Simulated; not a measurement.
Consider Fe3Co.

The calculation's input:

```
crystal:
  lattice:
    - [4.023579445, 0.0, 0.0]
    - [0.0, 4.023579445, 0.0]
    - [0.0, 0.0, 2.82770517]
  atoms:
    - { symbol: Fe, position: [0.5, 0.5, 0.0], spin: 2.6 }
    - { symbol: Fe, position: [0.5, 0.0, 0.5], spin: 2.87 }
    - { symbol: Fe, position: [0.0, 0.5, 0.5], spin: 2.87 }
    - { symbol: Co, position: [0.0, 0.0, 0.0], spin: 1.99 }
basis:
  ecutwfc: 700
kpoints:
  mp_grid: { grid: [10, 10, 14] }
hamiltonian:
  xc: pbesol
scf:
  occupations: { method: gaussian, width: 0.1 }
output:
  forces: true
  stress: true
  eigenvalues: true
  populations: true
  write_density: true
  write_potential: true
  elf: true
  volumetric_format: npy
magnetization:
  spin_polarized: true
```

Launched as:

```sh
dft run input.yaml --threads 1 --pin off --max-ram 2560MiB --backend cpu --events-out ev --progress --plain --runs-dir out
```

Below, planes, directions and counts refer to the conventional cell (a = 4.02 Å, b = 4.02 Å, c = 2.83 Å, α = 90.00°, β = 90.00°, γ = 90.00°).

Space group P4/mmm; a cell that goes back to a database of computed crystals (as listed there, or changed since), not necessarily the ambient phase; computed pressure about −8 GPa in this cell; spin-polarised.

The calculation used DFT PBEsol, scalar-relativistic, plane waves, PAW.

**What will maps of the valence pseudo-density, electron localisation function and spin density show?**

Fe–Co (2.46 Å): ρ is about 0.35 e/Å³ halfway; the ELF is about 0.25 at the midpoint: no localised pair shows between them.
The largest spin moments sit on Fe: +2.6 μB (×2) and +2.4 μB; Co: +1.8 μB in one cell of 4 atoms: parallel moments (a ferromagnetic arrangement) in this solution. The cell of the calculation (4 atoms) carries 9.2 μB of net spin moment.

**Does the calculation give a band gap?**

It is metallic or semimetallic at this level of theory: no gap opens.

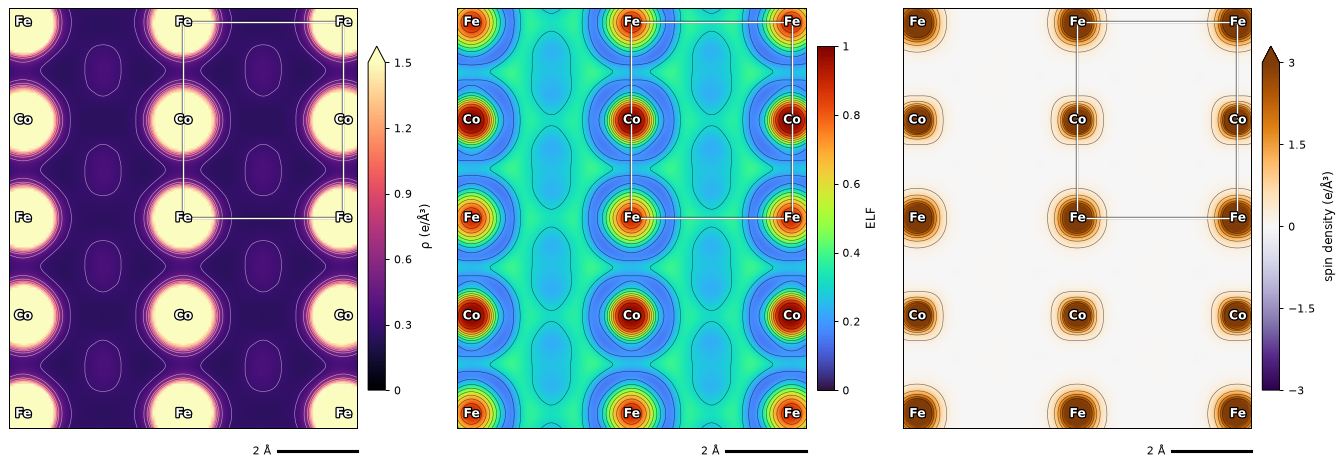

Computed valence pseudo-density, electron localisation function and spin density on the (101) plane of the conventional cell, in this order. 

Core electrons are frozen (PAW), and the valence fields are smoothed inside the atomic spheres.

Timing: the PBEsol single point behind this (4 atoms in its input) took 2.4 min of wall time on one thread of virtual AMD Turin (Zen 5), with a peak memory of 1.2 GiB. The host was shared, and the program was a development build.
